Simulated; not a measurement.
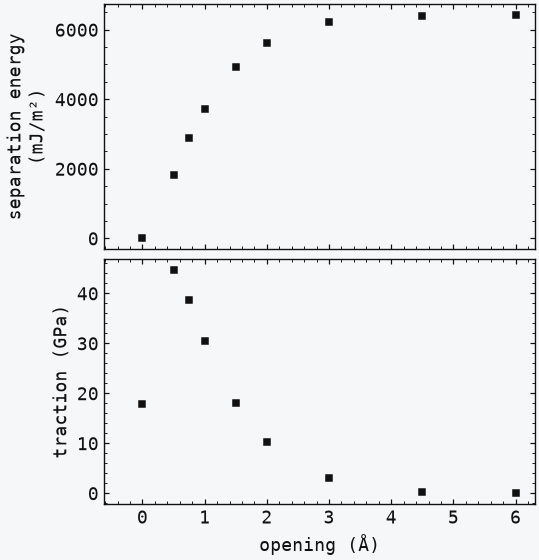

The plot gives the computed separation energy and traction against opening for W, space group Fm-3m (No. 225).

Starting cell:
```
CELL_PARAMETERS angstrom
2.03000 -2.03000 0.00000
2.03000 0.00000 -2.03000
8.12000 8.12000 8.12000
ATOMIC_POSITIONS crystal
W 0.66667 0.66667 0.08332
W 0.00000 0.00000 0.91665
W 0.33333 0.33333 0.24998
W 0.66667 0.66667 0.58332
W 0.00000 0.00000 0.41665
W 0.33333 0.33333 0.74998
```

Method: rigid opening of a crystal across a plane by lengthening cell vector c along the normal, one cut a cell, unrelaxed, by plane-wave density functional theory with PAW datasets, free energies less that of the undisturbed cell; scalar-relativistic. Level: LDA, no spin polarisation.

```json
{"setting": "wave cutoff", "value": "420 eV"}
{"setting": "k mesh", "value": "19×19×4"}
{"setting": "occupations", "value": "Gaussian"}
{"setting": "smearing width", "value": "0.15 eV"}
{"setting": "k shift", "value": "(0, 0, 0) (mesh steps)"}
{"setting": "start", "value": "as given"}
{"setting": "height of the cut", "value": "0 (fraction of cell vector c)"}
```

The points at opening −0.30 Å, −0.15 Å and 0.25 Å are left out of the plot. What values does the calculation give there?

```
opening (Å)  separation energy (mJ/m²)  traction (GPa)
      -0.30                      -84.5          -16.61
      -0.15                     -164.2            4.20
       0.25                      734.2           38.93
```

Note: reference crystal is not relaxed.

Timing: 12 of the runs behind this (LDA single point; inputs of 6 atoms) took 27 to 64 s of wall time each (median 40 s), on 2 threads of Intel Xeon at 2.5 GHz (Skylake/Cascade Lake). Launch command: `dft run input.yaml --threads 2 --pin off --max-ram 5120MiB --backend cpu --events-out ev --progress --plain --runs-dir out`. The hosts were shared with other jobs. The program was a development build.
